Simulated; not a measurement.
Single-point calculation of ZrO$_{2}$

System: ZrO$_{2}$ (Fm-3m, 3 atoms in the cell).
Method: DFT PBEsol, scalar-relativistic, plane waves, PAW, no spin polarisation.

The structure derives from a Materials Project entry.

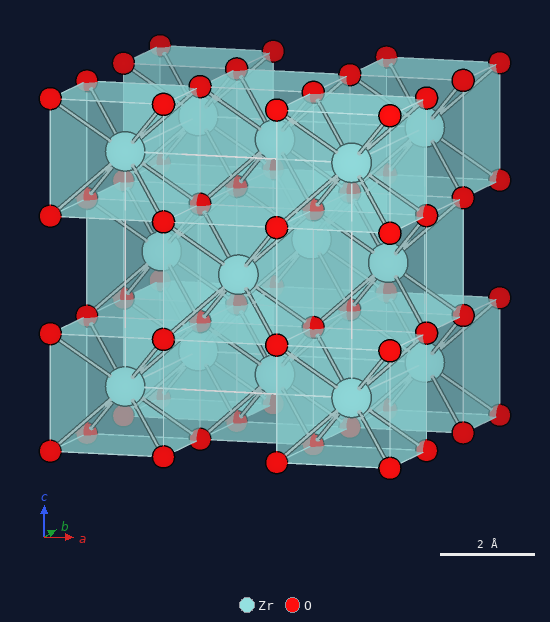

Figure 1. The structure (polyhedral view of the cell 4 times as large as that of the calculation, set on its symmetry axes, seen slightly off an axis; polyhedra are completed across the faces of the cell).

### The input
```yaml
crystal:
  lattice:
    - [0.0, 2.5450727058, 2.5450727058]
    - [2.5450727058, 0.0, 2.5450727058]
    - [2.5450727058, 2.5450727058, 0.0]
  atoms:
    - { symbol: Zr, position: [0.0, 0.0, 0.0] }
    - { symbol: O, position: [0.25, 0.25, 0.25] }
    - { symbol: O, position: [0.75, 0.75, 0.75] }
basis:
  ecutwfc: 420
kpoints:
  mp_grid: { grid: [6, 6, 6] }
hamiltonian:
  xc: pbesol
scf:
  occupations: { method: gaussian, width: 0.1 }
output:
  forces: true
  stress: true
  eigenvalues: true
```

Machine: 1 thread of Arm Neoverse V2, 24 GiB of memory available, shared host.

Run as:
```bash
dft run input.yaml --threads 1 --pin off --max-ram 2560MiB --backend cpu --events-out ev --progress --plain --runs-dir out
```

### Output
```
Engine: dft, aarch64-unknown-linux-gnu
Pseudopotentials: kind: paw
Pseudopotential: Zr, paw, valence charge 12, recommended cutoff 420 eV (normal), Zr.paw
Pseudopotential: O, paw, valence charge 6, recommended cutoff 420 eV (normal), O.paw
Functional definition: PBEsol
  exchange = pbesol_x
  correlation = pbesol_c
Crystal: 3 atoms, lattice volume = 32.971 Å³
Basis set: ecut = 420 eV, 645 PW (Γ), exchange–correlation on 50×50×50 points (8 copies of the dense FFT grid, shifted against one another)
Bands: 16, of which v1, the nominal top of the filled ones, is band 12 counted from 1 (11 counted from 0)
Symmetry: 48 space group operations
Space group: Fm-3m (ITA 225), of the structure as read, at distance tolerance 3.2e-5 Å
k-points: 16 of 216
Non-local potential: Zr, projectors of the file, l = 0: 3, l = 1: 2, l = 2: 2, l = 3: 2
Non-local potential: O, projectors of the file, l = 0: 2, l = 1: 2, l = 2: 1
PAW form: soft (Blöchl's): semilocal exchange-correlation on the pseudo side does not see the compensation charge
PAW frozen core: Zr, regenerated for the run's functional, and the local potential with it (the file was generated under x = pbe(κ = 0.804, μ = 0.2195149727645171), c = pbe(β = 0.06672455060314922))
PAW frozen core: O, regenerated for the run's functional, and the local potential with it (the file was generated under x = pbe(κ = 0.804, μ = 0.2195149727645171), c = pbe(β = 0.06672455060314922))
PAW one-centre angular grid: Zr, 590 points (default); XC on 64 Gauss nodes
PAW one-centre angular grid: O, 110 points (default); XC on 64 Gauss nodes
Initial density: superposition of atomic densities (neutral atoms: chi_scale 0, normalization atom), corrected by the library's trained network
Initial wavefunctions: pseudopotential atomic-orbital guess
Functional: x = pbesol(κ = 0.804, μ = 0.12345679012345678), c = pbesol(β = 0.046)
SCF iter   1: F=—  HF=-5255.640933 eV  |F-HF|=—  |Δ(HF+E_count)|=         —  Δρ=1.65e-2  dr2=7.23e-2  ethr=1.77e-3  ⟨swp⟩=5.1  Hψ=1191  notcnv=0
preconditioner: auto → none  [insulator: Δε(μ)=3.085 eV  Ē_g=17.115 eV  σ=0.100 eV  W_gap=1.00  n_scr=14 (ndim 8)  ℏωp=30.3 eV  f_vac=0.022  D(μ)=0.00/eV (n_scr^D=0)  ε∞_Penn≈4.1]
SCF iter   2: F=—  HF=-5255.632519 eV  |F-HF|=—  |Δ(HF+E_count)|=   8.41e-3  Δρ=1.15e-2  dr2=3.81e-2  ethr=3.01e-4  ⟨swp⟩=2.0  Hψ=563  notcnv=0
SCF iter   3: F=—  HF=-5255.622656 eV  |F-HF|=—  |Δ(HF+E_count)|=   9.86e-3  Δρ=1.38e-3  dr2=4.23e-4  ethr=1.59e-4  ⟨swp⟩=2.0  Hψ=419  notcnv=0
SCF iter   4: F=—  HF=-5255.622599 eV  |F-HF|=—  |Δ(HF+E_count)|=   5.65e-5  Δρ=3.71e-4  dr2=1.58e-5  ethr=1.76e-6  ⟨swp⟩=2.1  Hψ=433  notcnv=0
SCF iter   5: F=—  HF=-5255.622643 eV  |F-HF|=—  |Δ(HF+E_count)|=   4.35e-5  Δρ=4.76e-5  dr2=7.23e-7  ethr=6.60e-8  ⟨swp⟩=2.6  Hψ=434  notcnv=0
SCF iter   6: F=-5255.622642 eV  HF=-5255.622642 eV  |F-HF|=2.54e-9  |Δ(HF+E_count)|=   1.46e-7  Δρ=5.53e-6  dr2=4.43e-9  ethr=4.17e-10  ⟨swp⟩=5.6  Hψ=1211  notcnv=0
SCF 1 converged in 6 iterations: F = -5255.622642 eV  dr2 = 4.43e-9
  greatest PAW one-centre occupation: 0.996 electrons in one spin orbital (limit 2), on the Zr atom at site 0 (counted from 0), in its partial waves of l = 0
SCF converged after 6 iterations
Free energy (F): -5255.622642 eV
Harris-Foulkes:  -5255.622642 eV  (|F-HF|=2.54e-9)
Internal energy: -5255.622642 eV  (E = F + TS)
E sigma→0 (E₀):  -5255.622642 eV
Fermi energy:    13.657667 eV
--- Per-component energies (eV) ---
  E_band       = -63.452333
  E_kinetic    = 685.762852
  E_local      = -1138.207733  (includes V_loc(G=0)·N_el)
  E_nonlocal   = 173.385289
  E_hartree    = 373.564168
  E_xc         = -308.580614
  E_vxc        = -380.523802  (∫ρ·V_xc dr)
  E_paw        = -3203.341595  (= ΣΔE_a)
  E_vpaw       = -151.002093  (= ΣTr[D̂ρ^β])
  E_aug_tail   = 0.005006  (compensation charges beyond the density's cutoff)
  E_ewald      = -1838.446312
  E_core_change = 0.236296  (= ΣΔE_core)
  E_smearing   = -0.000000  (= −TS)
  E_closure    = 0.000000  (closes the sum)
  Σ components = -5255.622642   (vs F -5255.622642, Δ=0.00e0)
--- Forces (eV/Å), atoms counted from 1 ---
  atom   1  Zr    -0.00000000    -0.00000000    -0.00000000
  atom   2  O      0.00000000    -0.00000000     0.00000000
  atom   3  O     -0.00000000     0.00000000    -0.00000000
  max |Σ_I F_I| component: 2.31e-18 eV/Å
--- Stress (GPa, compression-positive) ---
       -3.794911       0.000000       0.000000
        0.000000      -3.794911       0.000000
       -0.000000      -0.000000      -3.794911
  P = ⅓ Tr σ = -3.7949 GPa (-37.949 kbar)
--- Band table (eV; the first three rows and the last of 16) ---
  k-point 0: bands = ["-35.9368", "-13.7942", "-13.7942", "-13.7942", "-6.1292", "-3.5144", "6.7300", "6.7300", "6.7300", "11.4713", "11.4713", "11.4713", "15.3009", "15.3009", "18.3820", "21.4071"]
  k-point 1: bands = ["-35.9249", "-13.9869", "-13.8124", "-13.8124", "-5.7569", "-3.7746", "6.9897", "6.9897", "7.4490", "10.8579", "11.0155", "11.0155", "15.7577", "15.7577", "19.0236", "20.6983"]
  k-point 2: bands = ["-35.9008", "-14.3351", "-13.8484", "-13.8484", "-5.2056", "-4.0147", "7.5105", "7.5105", "8.8198", "9.9085", "10.4644", "10.4644", "16.0823", "16.0823", "18.2622", "20.5593"]
  k-point 15: bands = ["-35.8728", "-14.4143", "-14.1274", "-13.9770", "-4.5417", "-4.1452", "6.5913", "7.9775", "9.2093", "10.0356", "10.5866", "11.8636", "16.1610", "16.6563", "18.0231", "18.6840"]
```

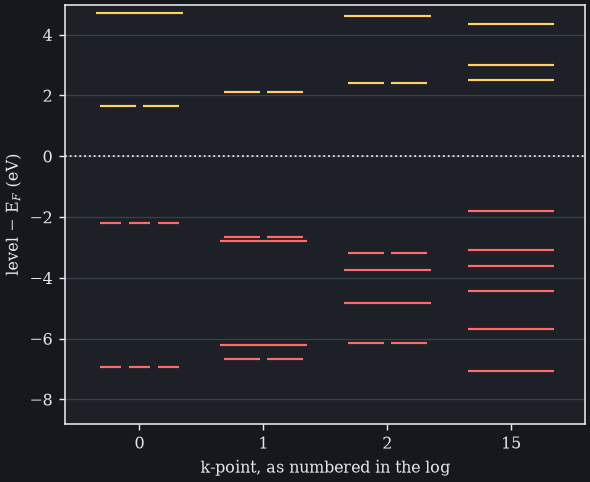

Figure 2. Kohn–Sham levels near the Fermi level (dotted) at the few k-points that the log prints; levels within 0.02 eV of each other stand side by side. Among these points the highest filled and lowest empty levels are 3.44 eV apart; the gap on the full mesh, 3.29 eV, has an edge at a point that isn't printed.

### Key numbers

```csv
quantity,value
outcome,converged
space group (tolerance 0.01 Å),Fm-3m (225)
electrons treated,24
free energy,−5255.6226 eV
Fermi energy,13.658 eV
gap on the k-point mesh,3.29 eV
pressure,−3.79 GPa
largest force (length of the vector),under 0.001 eV/Å
wall time,0.68 s
peak memory,0.27 GiB
```
